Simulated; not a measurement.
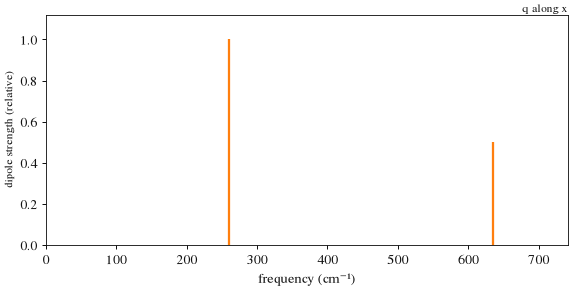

Method: optical phonons of an insulator on the approach to the zone centre along x, y and z with the field of polar modes, imaginary frequencies are negative; plane waves with PAW datasets. Level: PBE, no spin polarisation.

wave cutoff 420 eV; k mesh 8×8×8; occupations fixed; pressure 12 GPa.

Starting cell:
```cif
data_structure
_symmetry_space_group_name_H-M 'P 1'
_symmetry_Int_Tables_number 1
_cell_length_a 3.5515
_cell_length_b 3.5515
_cell_length_c 3.5515
_cell_angle_alpha 60.000
_cell_angle_beta 60.000
_cell_angle_gamma 60.000
_cell_volume 31.68
loop_
_atom_site_label
_atom_site_type_symbol
_atom_site_fract_x
_atom_site_fract_y
_atom_site_fract_z
_atom_site_occupancy
Hf1 Hf 0.00000 0.00000 0.00000 1
O1 O 0.25000 0.25000 0.25000 1
O2 O 0.75000 0.75000 0.75000 1
```

Figure. Polar optical modes, transverse and longitudinal, approaching the zone centre along x for HfO₂, space group Fm-3m (No. 225). The spectrum is scaled to its strongest line.

The transverse (TO, twofold) lines lie at 260.8 and the longitudinal (LO) ones at 635.0 cm⁻¹, the same along x, y and z by the cubic symmetry.

Run time: the PBE phonon run behind this took 48 s on one thread of Arm Neoverse V1, with a peak memory of 0.57 GiB. Launch command: `dft run input.yaml --threads 1 --pin off --max-ram 3072MiB --backend cpu --events-out ev --progress --plain --runs-dir out`. The host was shared, and the program was a development build.
